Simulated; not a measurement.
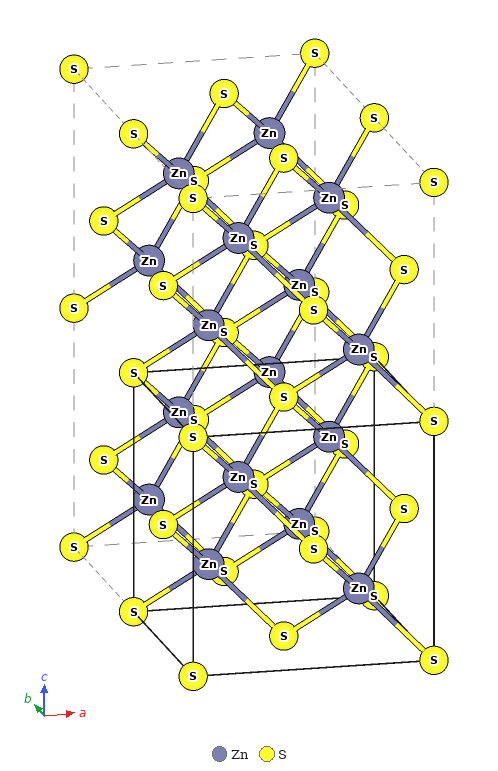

An orthographic ball-and-stick view of the structure, slightly off an axis. The solid frame is a single conventional unit cell within a 1×2×2 block. Cell: a = 5.550 Å, b = 5.550 Å, c = 5.550 Å, α = 90.00°, β = 90.00°, γ = 90.00°.

The structure is one of ZnS. The lattice is face-centred cubic and the space group F-43m (No. 216). Its structure type: zinc blende (sphalerite type). The cell comprises 4 formula units: 4 Zn, 4 S. Zn is coordinated by four S in a tetrahedral arrangement at about 2.4 Å. Around each S lie four Zn in a tetrahedral arrangement at about 2.4 Å. The bonds build a three-dimensional framework.

The initial geometry was a structure as deposited in the Crystallography Open Database. The cell was then strained or its atoms displaced on purpose. The program was used for an electronic-structure calculation on it.

Time and hardware: a run of the PBE single point behind this (2 atoms in its input) took 3.9 s (wall time) on one thread of Arm Neoverse V1, with a peak memory of 0.32 GiB. The host was shared, and the program was a development build.
